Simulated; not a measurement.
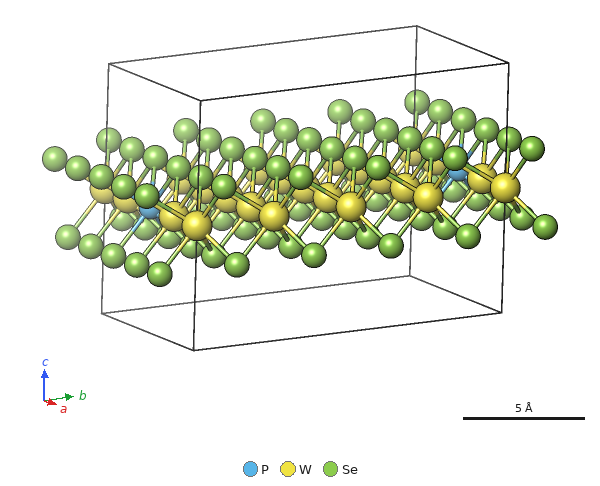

The structure as given in the input (ball-and-stick view of the cell of the calculation, with the vacuum cut short, seen slightly off an axis; bonded neighbours outside the cell are drawn too). An atom can appear more than once, as a periodic image. Near neighbours in the periodic cell (some may lie outside the picture): P has 6 Se at 2.53 to 2.61 Å; W has 6 Se at 2.49 to 2.59 Å; Se has 3 W at 2.54 Å; Se has 1 P at 2.53 to 2.61 Å and 2 W at 2.49 to 2.59 Å.

**Run report: W$_{15}$PSe$_{32}$, geometry relaxation (part 1 of 3)**

W$_{15}$PSe$_{32}$ (defect cell, 48 atoms in the cell), computed with DFT PBE, scalar-relativistic, plane waves, PAW, spin-polarised.

The structure derives from a Materials Project entry.

### Output
```
settings of this run that can trade accuracy for cost: output.eigenvalues: false. Do not mix this run's numbers with those of runs without the same settings; the input reference describes each key
Engine: dft, x86_64-unknown-linux-gnu
Pseudopotentials: kind: paw
Pseudopotential: P, paw, valence charge 5, recommended cutoff 420 eV (normal), P.paw
Pseudopotential: W, paw, valence charge 14, recommended cutoff 420 eV (normal), W.paw
Pseudopotential: Se, paw, valence charge 16, recommended cutoff 420 eV (normal), Se.paw
Functional definition: PBE
  parameter kappa = 0.804
  parameter beta = 0.06672455060314922
  exchange = pbe_x(kappa = kappa, mu = beta*pi^2/3)
  correlation = pbe_c(beta = beta)
Crystal: 48 atoms, lattice volume = 2541.052 Å³
Basis set: ecut = 420 eV, 49711 PW (Γ), exchange–correlation on 180×180×240 points (8 copies of the dense FFT grid, shifted against one another)
Bands: 439, of which v1, the nominal top of the filled ones, is band 364 counted from 1 (363 counted from 0)
Symmetry: 1 space group operations
Space group: P1 (ITA 1), of the structure as read, at distance tolerance 1.4e-4 Å
Magnetic group: BNS 1.1 (UNI 1), of the structure as read, at distance tolerance 1.4e-4 Å
k-points: 1
Non-local potential: P, projectors of the file, l = 0: 2, l = 1: 2, l = 2: 2
Non-local potential: W, projectors of the file, l = 0: 3, l = 1: 2, l = 2: 2, l = 3: 1
Non-local potential: Se, projectors of the file, l = 0: 2, l = 1: 2, l = 2: 3, l = 3: 1
PAW form: soft (Blöchl's): semilocal exchange-correlation on the pseudo side does not see the compensation charge
PAW one-centre angular grid: P, 110 points (default); XC on 64 Gauss nodes
PAW one-centre angular grid: W, 590 points (default); XC on 64 Gauss nodes
PAW one-centre angular grid: Se, 590 points (default); XC on 64 Gauss nodes
Initial density: superposition of atomic densities (neutral atoms: chi_scale 0, normalization atom)
Starting moments: Σ|m| = 3.5 μB on 7 of 48 sites
Initial wavefunctions: pseudopotential atomic-orbital guess
Functional: x = pbe(κ = 0.804, μ = 0.2195149727645171), c = pbe(β = 0.06672455060314922)
iter 1 solved again at ethr=2.56e-3 eV; its pass at ethr=3.10e-3 eV (dr2=1.86e1 eV) is discarded
SCF iter   1: F=—  HF=-331562.756567 eV  |F-HF|=—  |Δ(HF+E_count)|=         —  Δρ=1.05e-2 (↑1.05e-2 ↓1.03e-2)  dr2=1.87e1  dr2_m=1.50e-1  M=1.000 μB ∫|m|=1.375 μB  β_m=0.30  ethr=2.56e-3  ⟨swp⟩=4.0  Hψ=4458  notcnv=0
Mixer restart at iter 1: flushing history
preconditioner: auto → LDOS  [metal: Δε(μ)=0.013 eV  Ē_g=8.844 eV  σ=0.050 eV  W_gap=0.14  n_scr=456 (ndim 8)  ℏωp=12.5 eV  f_vac=0.593  D(μ)=22.22/eV (n_scr^D=90)]
spin=Collinear: LDOS preconditioning applied to the charge; magnetization (m = ρ↑ − ρ↓) channel mixes plain (no charge-response kernel on spin).
SCF iter   2: F=—  HF=-331560.333699 eV  |F-HF|=—  |Δ(HF+E_count)|=    2.42e0  Δρ=7.08e-3 (↑7.08e-3 ↓6.83e-3)  dr2=5.08e0  dr2_m=8.58e-2  M=1.000 μB ∫|m|=1.277 μB  β_m=0.44  ethr=2.56e-3  ⟨swp⟩=5.0  Hψ=2273  notcnv=0  defer=5
SCF iter   3: F=—  HF=-331560.711516 eV  |F-HF|=—  |Δ(HF+E_count)|=   3.78e-1  Δρ=3.21e-3 (↑3.21e-3 ↓2.86e-3)  dr2=1.67e0  dr2_m=2.28e-2  M=0.998 μB ∫|m|=1.152 μB  β_m=0.46  ethr=6.99e-4  ⟨swp⟩=3.0  Hψ=1126  notcnv=0  defer=138
SCF iter   4: F=—  HF=-331560.752688 eV  |F-HF|=—  |Δ(HF+E_count)|=   4.12e-2  Δρ=2.05e-3 (↑2.05e-3 ↓1.78e-3)  dr2=7.40e-1  dr2_m=1.02e-2  M=0.998 μB ∫|m|=1.119 μB  β_m=0.44  ethr=2.29e-4  ⟨swp⟩=3.0  Hψ=1171  notcnv=0  defer=138
SCF iter   5: F=—  HF=-331560.732158 eV  |F-HF|=—  |Δ(HF+E_count)|=   2.05e-2  Δρ=1.03e-3 (↑1.03e-3 ↓8.68e-4)  dr2=1.85e-1  dr2_m=3.94e-3  M=0.999 μB ∫|m|=1.105 μB  β_m=0.46  ethr=1.02e-4  ⟨swp⟩=2.0  Hψ=1156  notcnv=0  defer=137
SCF iter   6: F=—  HF=-331560.740516 eV  |F-HF|=—  |Δ(HF+E_count)|=         —  Δρ=6.65e-4 (↑6.65e-4 ↓5.71e-4)  dr2=9.61e-2  dr2_m=2.17e-3  M=0.999 μB ∫|m|=1.112 μB  β_m=0.46  ethr=2.54e-5  ⟨swp⟩=2.0  Hψ=1138  notcnv=0  defer=137
SCF iter   7: F=—  HF=-331560.741474 eV  |F-HF|=—  |Δ(HF+E_count)|=   9.58e-4  Δρ=3.73e-4 (↑3.73e-4 ↓3.35e-4)  dr2=3.17e-2  dr2_m=6.36e-4  M=1.000 μB ∫|m|=1.140 μB  β_m=0.43  ethr=1.32e-5  ⟨swp⟩=2.0  Hψ=1052  notcnv=0  defer=137
SCF iter   8: F=—  HF=-331560.741356 eV  |F-HF|=—  |Δ(HF+E_count)|=   1.18e-4  Δρ=2.54e-4 (↑2.51e-4 ↓2.54e-4)  dr2=1.48e-2  dr2_m=3.47e-4  M=1.000 μB ∫|m|=1.152 μB  β_m=0.45  ethr=4.36e-6  ⟨swp⟩=2.0  Hψ=1086  notcnv=0  defer=137
SCF iter   9: F=—  HF=-331560.742284 eV  |F-HF|=—  |Δ(HF+E_count)|=   9.28e-4  Δρ=1.73e-4 (↑1.20e-4 ↓1.73e-4)  dr2=4.99e-3  dr2_m=9.87e-5  M=1.000 μB ∫|m|=1.175 μB  β_m=0.48  ethr=2.03e-6  ⟨swp⟩=2.0  Hψ=1063  notcnv=0  defer=137
SCF iter  10: F=—  HF=-331560.742330 eV  |F-HF|=—  |Δ(HF+E_count)|=   4.56e-5  Δρ=1.44e-4 (↑8.83e-5 ↓1.44e-4)  dr2=3.14e-3  dr2_m=4.47e-5  M=1.000 μB ∫|m|=1.188 μB  β_m=0.57  ethr=6.86e-7  ⟨swp⟩=2.5  Hψ=1175  notcnv=0  defer=131
SCF iter  11: F=—  HF=-331560.742594 eV  |F-HF|=—  |Δ(HF+E_count)|=   2.64e-4  Δρ=1.04e-4 (↑6.25e-5 ↓1.04e-4)  dr2=2.00e-3  dr2_m=1.59e-5  M=1.000 μB ∫|m|=1.198 μB  β_m=0.55  ethr=4.33e-7  ⟨swp⟩=2.0  Hψ=1166  notcnv=0  defer=131
SCF iter  12: F=—  HF=-331560.742608 eV  |F-HF|=—  |Δ(HF+E_count)|=   1.38e-5  Δρ=8.32e-5 (↑6.03e-5 ↓8.32e-5)  dr2=1.53e-3  dr2_m=7.42e-6  M=1.000 μB ∫|m|=1.202 μB  β_m=0.49  ethr=2.74e-7  ⟨swp⟩=2.0  Hψ=1013  notcnv=0  defer=131
SCF iter  13: F=—  HF=-331560.742523 eV  |F-HF|=—  |Δ(HF+E_count)|=   8.51e-5  Δρ=5.50e-5 (↑4.84e-5 ↓5.50e-5)  dr2=7.28e-4  dr2_m=4.38e-6  M=1.000 μB ∫|m|=1.205 μB  β_m=0.48  ethr=2.10e-7  ⟨swp⟩=2.0  Hψ=1016  notcnv=0  defer=131
SCF iter  14: F=—  HF=-331560.742507 eV  |F-HF|=—  |Δ(HF+E_count)|=   1.61e-5  Δρ=3.62e-5 (↑3.62e-5 ↓3.20e-5)  dr2=2.77e-4  dr2_m=3.00e-6  M=1.000 μB ∫|m|=1.204 μB  β_m=0.48  ethr=1.00e-7  ⟨swp⟩=2.0  Hψ=1050  notcnv=0  defer=131
SCF iter  15: F=—  HF=-331560.742540 eV  |F-HF|=—  |Δ(HF+E_count)|=   3.37e-5  Δρ=2.45e-5 (↑2.45e-5 ↓2.01e-5)  dr2=7.50e-5  dr2_m=2.83e-6  M=1.000 μB ∫|m|=1.201 μB  β_m=0.53  ethr=3.81e-8  ⟨swp⟩=2.0  Hψ=1100  notcnv=0  defer=131
SCF iter  16: F=—  HF=-331560.742562 eV  |F-HF|=—  |Δ(HF+E_count)|=   2.19e-5  Δρ=1.72e-5 (↑1.72e-5 ↓1.65e-5)  dr2=4.62e-5  dr2_m=2.65e-6  M=1.000 μB ∫|m|=1.200 μB  β_m=0.48  ethr=8.60e-9  ⟨swp⟩=4.0  Hψ=1921  notcnv=0
SCF iter  17: F=—  HF=-331560.742571 eV  |F-HF|=—  |Δ(HF+E_count)|=   9.05e-6  Δρ=1.30e-5 (↑1.08e-5 ↓1.30e-5)  dr2=1.67e-5  dr2_m=2.02e-6  M=1.000 μB ∫|m|=1.199 μB  β_m=0.46  ethr=6.36e-9  ⟨swp⟩=3.0  Hψ=1835  notcnv=0
SCF iter  18: F=—  HF=-331560.742576 eV  |F-HF|=—  |Δ(HF+E_count)|=   4.71e-6  Δρ=1.01e-5 (↑7.67e-6 ↓1.01e-5)  dr2=3.39e-6  dr2_m=1.38e-6  M=1.000 μB ∫|m|=1.198 μB  β_m=0.62  ethr=2.30e-9  ⟨swp⟩=3.0  Hψ=1724  notcnv=0
SCF iter  19: F=—  HF=-331560.742582 eV  |F-HF|=—  |Δ(HF+E_count)|=   5.56e-6  Δρ=9.79e-6 (↑4.99e-6 ↓9.79e-6)  dr2=3.94e-6  dr2_m=9.87e-7  M=1.000 μB ∫|m|=1.198 μB  β_m=0.75  ethr=4.66e-10  ⟨swp⟩=2.5  Hψ=1713  notcnv=0
SCF iter  20: F=—  HF=-331560.742585 eV  |F-HF|=—  |Δ(HF+E_count)|=   3.85e-6  Δρ=8.88e-6 (↑4.92e-6 ↓8.88e-6)  dr2=8.30e-6  dr2_m=5.59e-7  M=1.000 μB ∫|m|=1.198 μB  β_m=0.67  ethr=4.66e-10  ⟨swp⟩=3.0  Hψ=1726  notcnv=0
SCF iter  21: F=-331560.742582 eV  HF=-331560.742586 eV  |F-HF|=4.12e-6  |Δ(HF+E_count)|=   9.81e-7  Δρ=7.39e-6 (↑3.70e-6 ↓7.39e-6)  dr2=6.86e-6  dr2_m=2.15e-7  M=1.000 μB ∫|m|=1.198 μB  ethr=4.66e-10  ⟨swp⟩=3.0  Hψ=1727  notcnv=0
SCF 1 converged in 21 iterations: F = -331560.742582 eV  dr2 = 6.86e-6
  greatest PAW one-centre occupation: 1.000 electrons in one spin orbital (limit 2), on the Se atom at site 17 (counted from 0), in its partial waves of l = 2
relax step   1: F+E_penalty+E_count = -331560.74258234 eV  Δ(F+E_penalty+E_count) = +0.000e0 eV  max|allowed force component| = 1.071e0 eV/Å  Δτ_max = 0.0000 Å  (21 SCF iters, dr2 threshold 6.25e-5 eV, accepted)
Initial density: handed on by an earlier stage of this run
Starting moments: Σ|m| = 3.5 μB on 7 of 48 sites; this step starts from the density that it was given
Initial wavefunctions: those handed on with the density
iter 1 solved again at ethr=8.95e-5 eV; its pass at ethr=3.10e-3 eV (dr2=6.51e-1 eV) is discarded
SCF iter   1: F=—  HF=-331560.824890 eV  |F-HF|=—  |Δ(HF+E_count)|=         —  Δρ=4.89e-3 (↑4.89e-3 ↓4.52e-3)  dr2=6.58e-1  dr2_m=3.52e-1  M=1.000 μB ∫|m|=1.258 μB  β_m=0.30  ethr=8.95e-5  ⟨swp⟩=2.0  Hψ=3148  notcnv=0  defer=135
preconditioner: auto → Resta (q_TF=auto, 2.215 Å⁻¹)  ε∞=3.1  [insulator: Δε(μ)=0.078 eV  Ē_g=8.601 eV  σ=0.050 eV  W_gap=0.73  n_scr=456 (ndim 8)  ℏωp=12.5 eV  f_vac=0.602  D(μ)=12.22/eV (n_scr^D=30)  ε∞_Penn≈3.1  vacuum switching on, ρ_ref=5.4e-3 e/Å³]
spin=Collinear: Resta preconditioning applied to the charge; magnetization (m = ρ↑ − ρ↓) channel mixes plain (no charge-response kernel on spin).
SCF iter   2: F=—  HF=-331560.859339 eV  |F-HF|=—  |Δ(HF+E_count)|=   3.44e-2  Δρ=3.47e-3 (↑3.47e-3 ↓3.18e-3)  dr2=3.17e-1  dr2_m=1.76e-1  M=1.000 μB ∫|m|=1.221 μB  β_m=0.47  ethr=8.95e-5  ⟨swp⟩=2.0  Hψ=1064  notcnv=0  defer=142
preconditioner: auto → LDOS  [metal: Δε(μ)=0.028 eV  Ē_g=8.602 eV  σ=0.050 eV  W_gap=0.31  n_scr=456 (ndim 8)  ℏωp=12.5 eV  f_vac=0.602  D(μ)=20.87/eV (n_scr^D=78)]
spin=Collinear: LDOS preconditioning applied to the charge; magnetization (m = ρ↑ − ρ↓) channel mixes plain (no charge-response kernel on spin).
SCF iter   3: F=—  HF=-331560.902410 eV  |F-HF|=—  |Δ(HF+E_count)|=   4.31e-2  Δρ=1.81e-3 (↑1.81e-3 ↓1.74e-3)  dr2=6.87e-2  dr2_m=5.32e-2  M=1.000 μB ∫|m|=1.210 μB  β_m=0.67  ethr=4.37e-5  ⟨swp⟩=2.0  Hψ=1163  notcnv=0  defer=142
SCF iter   4: F=—  HF=-331560.945953 eV  |F-HF|=—  |Δ(HF+E_count)|=   4.35e-2  Δρ=5.42e-4 (↑5.42e-4 ↓5.02e-4)  dr2=7.57e-2  dr2_m=1.01e-3  M=1.000 μB ∫|m|=1.210 μB  β_m=0.56  ethr=9.46e-6  ⟨swp⟩=2.0  Hψ=1237  notcnv=0  defer=142
SCF iter   5: F=—  HF=-331560.938729 eV  |F-HF|=—  |Δ(HF+E_count)|=   7.22e-3  Δρ=1.99e-4 (↑1.99e-4 ↓1.63e-4)  dr2=4.15e-3  dr2_m=4.18e-4  M=1.000 μB ∫|m|=1.220 μB  β_m=0.57  ethr=9.46e-6  ⟨swp⟩=2.0  Hψ=1091  notcnv=0  defer=142
SCF iter   6: F=—  HF=-331560.939211 eV  |F-HF|=—  |Δ(HF+E_count)|=   4.82e-4  Δρ=1.39e-4 (↑1.01e-4 ↓1.39e-4)  dr2=9.64e-4  dr2_m=2.64e-4  M=1.000 μB ∫|m|=1.231 μB  β_m=0.68  ethr=5.71e-7  ⟨swp⟩=2.0  Hψ=1166  notcnv=0  defer=142
SCF iter   7: F=—  HF=-331560.939715 eV  |F-HF|=—  |Δ(HF+E_count)|=   5.03e-4  Δρ=1.31e-4 (↑5.90e-5 ↓1.31e-4)  dr2=1.21e-3  dr2_m=1.61e-4  M=0.999 μB ∫|m|=1.241 μB  β_m=0.78  ethr=1.33e-7  ⟨swp⟩=2.5  Hψ=1213  notcnv=0  defer=142
SCF iter   8: F=—  HF=-331560.939953 eV  |F-HF|=—  |Δ(HF+E_count)|=   2.38e-4  Δρ=9.90e-5 (↑3.86e-5 ↓9.90e-5)  dr2=9.13e-4  dr2_m=7.42e-5  M=0.999 μB ∫|m|=1.250 μB  β_m=0.79  ethr=1.33e-7  ⟨swp⟩=2.0  Hψ=1178  notcnv=0  defer=142
SCF iter   9: F=—  HF=-331560.940055 eV  |F-HF|=—  |Δ(HF+E_count)|=   1.02e-4  Δρ=5.57e-5 (↑2.91e-5 ↓5.57e-5)  dr2=4.25e-4  dr2_m=1.54e-5  M=0.999 μB ∫|m|=1.258 μB  β_m=0.70  ethr=1.26e-7  ⟨swp⟩=2.0  Hψ=1178  notcnv=0  defer=142
SCF iter  10: F=—  HF=-331560.940066 eV  |F-HF|=—  |Δ(HF+E_count)|=   1.13e-5  Δρ=2.68e-5 (↑2.30e-5 ↓2.68e-5)  dr2=2.01e-4  dr2_m=1.48e-6  M=0.998 μB ∫|m|=1.262 μB  β_m=0.58  ethr=5.84e-8  ⟨swp⟩=2.0  Hψ=1178  notcnv=0  defer=142
iter 11 did not close the SCF: its close was put off for a magnetic moment that had not settled (scf_convergence_deferred on its scf_iter line)
SCF iter  11: F=-331560.940030 eV  HF=-331560.940052 eV  |F-HF|=2.19e-5  |Δ(HF+E_count)|=   1.40e-5  Δρ=1.36e-5 (↑1.21e-5 ↓1.36e-5)  dr2=3.57e-5  dr2_m=6.13e-7  M=0.998 μB ∫|m|=1.263 μB  β_m=0.59  ethr=9.86e-9  ⟨swp⟩=2.5  Hψ=2493  notcnv=0
SCF iter  12: F=-331560.940050 eV  HF=-331560.940055 eV  |F-HF|=4.99e-6  |Δ(HF+E_count)|=   2.76e-6  Δρ=7.73e-6 (↑7.33e-6 ↓7.73e-6)  dr2=1.04e-5  dr2_m=2.57e-7  M=0.998 μB ∫|m|=1.262 μB  ethr=4.92e-9  ⟨swp⟩=1.0  Hψ=1980  notcnv=0
SCF 2 converged in 12 iterations: F = -331560.940050 eV  dr2 = 1.04e-5
  greatest PAW one-centre occupation: 1.000 electrons in one spin orbital (limit 2), on the Se atom at site 37 (counted from 0), in its partial waves of l = 2
relax step   2: F+E_penalty+E_count = -331560.94004982 eV  Δ(F+E_penalty+E_count) = -1.975e-1 eV  max|allowed force component| = 6.824e-1 eV/Å  Δτ_max = 0.1948 Å  (12 SCF iters, dr2 threshold 7.16e-5 eV, accepted)
[... from here on the SCF iterations and repeated set-up lines of each step are left out, up to the last step ...]
SCF 3 converged in 12 iterations: F = -331560.743216 eV  dr2 = 8.65e-7
relax step   3: F+E_penalty+E_count = -331560.74321569 eV  Δ(F+E_penalty+E_count) = +1.968e-1 eV  max|allowed force component| = 1.313e0 eV/Å  Δτ_max = 0.2000 Å  (12 SCF iters, dr2 threshold 2.91e-5 eV, rejected (line search))
SCF 4 converged in 19 iterations: F = -331561.246853 eV  dr2 = 4.41e-9
relax step   4: F+E_penalty+E_count = -331561.24685341 eV  Δ(F+E_penalty+E_count) = -3.068e-1 eV  max|allowed force component| = 1.693e-1 eV/Å  Δτ_max = 0.0909 Å  (19 SCF iters, accepted)
SCF 5 converged in 14 iterations: F = -331561.254069 eV  dr2 = 4.65e-8
relax step   5: F+E_penalty+E_count = -331561.25406860 eV  Δ(F+E_penalty+E_count) = -7.215e-3 eV  max|allowed force component| = 7.690e-2 eV/Å  Δτ_max = 0.0127 Å  (14 SCF iters, accepted)
SCF 6 converged in 15 iterations: F = -331561.254651 eV  dr2 = 4.94e-9
relax step   6: F+E_penalty+E_count = -331561.25465069 eV  Δ(F+E_penalty+E_count) = -5.821e-4 eV  max|allowed force component| = 1.113e-1 eV/Å  Δτ_max = 0.0176 Å  (15 SCF iters, accepted)
SCF 7 converged in 8 iterations: F = -331561.256540 eV  dr2 = 1.08e-7
relax step   7: F+E_penalty+E_count = -331561.25653978 eV  Δ(F+E_penalty+E_count) = -1.889e-3 eV  max|allowed force component| = 5.268e-2 eV/Å  Δτ_max = 0.0073 Å  (8 SCF iters, dr2 threshold 2.55e-6 eV, accepted)
SCF 8 converged in 12 iterations: F = -331561.257168 eV  dr2 = 4.70e-9
relax step   8: F+E_penalty+E_count = -331561.25716839 eV  Δ(F+E_penalty+E_count) = -6.286e-4 eV  max|allowed force component| = 6.130e-2 eV/Å  Δτ_max = 0.0072 Å  (12 SCF iters, accepted)
SCF 9 converged in 18 iterations: F = -331561.273174 eV  dr2 = 5.18e-9
relax step   9: F+E_penalty+E_count = -331561.27317401 eV  Δ(F+E_penalty+E_count) = -1.601e-2 eV  max|allowed force component| = 3.901e-1 eV/Å  Δτ_max = 0.1904 Å  (18 SCF iters, accepted)
SCF 10 converged in 9 iterations: F = -331561.366030 eV  dr2 = 2.67e-6
relax step  10: F+E_penalty+E_count = -331561.36603027 eV  Δ(F+E_penalty+E_count) = -9.286e-2 eV  max|allowed force component| = 6.848e-1 eV/Å  Δτ_max = 0.1946 Å  (9 SCF iters, dr2 threshold 1.00e-4 eV, accepted)
SCF 11 converged in 8 iterations: F = -331561.523669 eV  dr2 = 1.59e-5
relax step  11: F+E_penalty+E_count = -331561.52366884 eV  Δ(F+E_penalty+E_count) = -1.576e-1 eV  max|allowed force component| = 6.979e-1 eV/Å  Δτ_max = 0.1946 Å  (8 SCF iters, dr2 threshold 1.00e-4 eV, accepted)
SCF 12 converged in 10 iterations: F = -331561.641193 eV  dr2 = 1.48e-6
relax step  12: F+E_penalty+E_count = -331561.64119252 eV  Δ(F+E_penalty+E_count) = -1.175e-1 eV  max|allowed force component| = 3.249e-1 eV/Å  Δτ_max = 0.1949 Å  (10 SCF iters, dr2 threshold 1.00e-4 eV, accepted)
SCF 13 converged in 10 iterations: F = -331561.601405 eV  dr2 = 2.06e-6
relax step  13: F+E_penalty+E_count = -331561.60140507 eV  Δ(F+E_penalty+E_count) = +3.979e-2 eV  max|allowed force component| = 3.662e-1 eV/Å  Δτ_max = 0.1679 Å  (10 SCF iters, dr2 threshold 2.29e-5 eV, rejected (line search))
SCF 14 converged in 16 iterations: F = -331561.673698 eV  dr2 = 3.66e-9
relax step  14: F+E_penalty+E_count = -331561.67369752 eV  Δ(F+E_penalty+E_count) = -3.250e-2 eV  max|allowed force component| = 1.076e-1 eV/Å  Δτ_max = 0.0840 Å  (16 SCF iters, accepted)
SCF 15 converged in 17 iterations: F = -331561.699564 eV  dr2 = 1.63e-9
relax step  15: F+E_penalty+E_count = -331561.69956379 eV  Δ(F+E_penalty+E_count) = -2.587e-2 eV  max|allowed force component| = 1.432e-1 eV/Å  Δτ_max = 0.1000 Å  (17 SCF iters, accepted)
SCF 16 converged in 18 iterations: F = -331561.729183 eV  dr2 = 6.57e-9
```

Run time: the run behind this (48 atoms in its input) needed 13 min of wall time on 8 threads of Intel Xeon Platinum 8259CL (Skylake/Cascade Lake), with a peak memory of 5.9 GiB. Command: `dft run input.yaml --threads 8 --pin off --max-ram 16384MiB --backend cpu --events-out ev --progress --plain --runs-dir out`. The host was shared, and the program was a development build.
